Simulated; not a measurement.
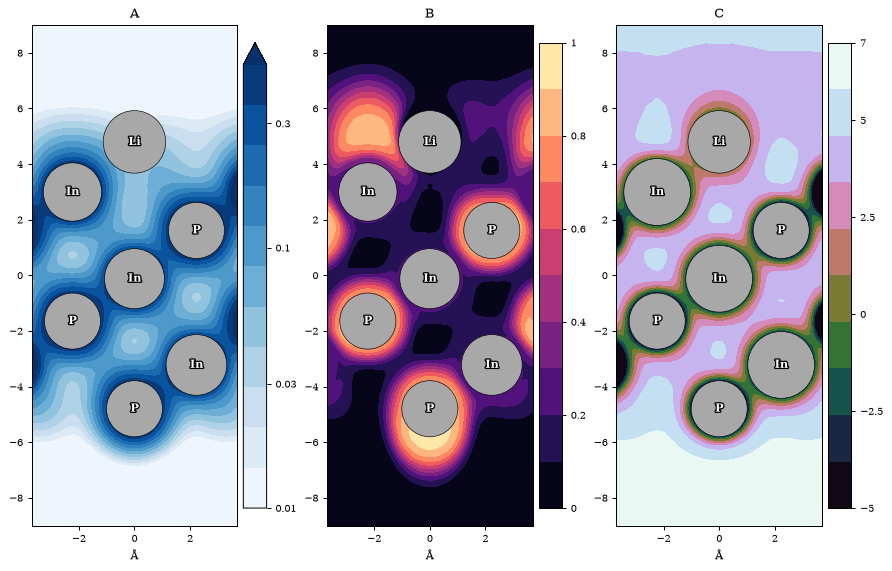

LiIn$_{3}$P$_{3}$ (slab): 3 fields on the (110) plane of the calculation cell, a cut from vacuum to vacuum, with unlabelled colour scales. Grey discs cover the atomic cores.

Relaxed with some atoms or directions held in place (force components of up to 0.8 eV/Å remain); computed without spin polarisation.

The calculation used DFT PBEsol, scalar-relativistic, plane waves, PAW.

The panels show electron localisation function, electrostatic potential energy of an electron and valence pseudo-density in some order. Assign them.

Answer. Panel A: valence pseudo-density. Panel B: electron localisation function. Panel C: electrostatic potential energy of an electron (low next to the atoms, rising into the space between them). From the grid: Li–In (2.87 Å): ρ is about 0.15 e/Å³ halfway; the ELF reaches about 0.55 near the midpoint. In–P (2.70 Å): ρ is about 0.33 e/Å³ halfway; the ELF peaks at about 0.85 in the valence shell of P, 0.8 Å from its nucleus, and is about 0.45 at the midpoint.

Timing: the PBEsol relaxation behind this (7 atoms in its input) needed 24 s of wall time on 2 threads of Intel Xeon 6975P-C (Granite Rapids), with a peak memory of 0.62 GiB. The host was shared, and the program was a development build.
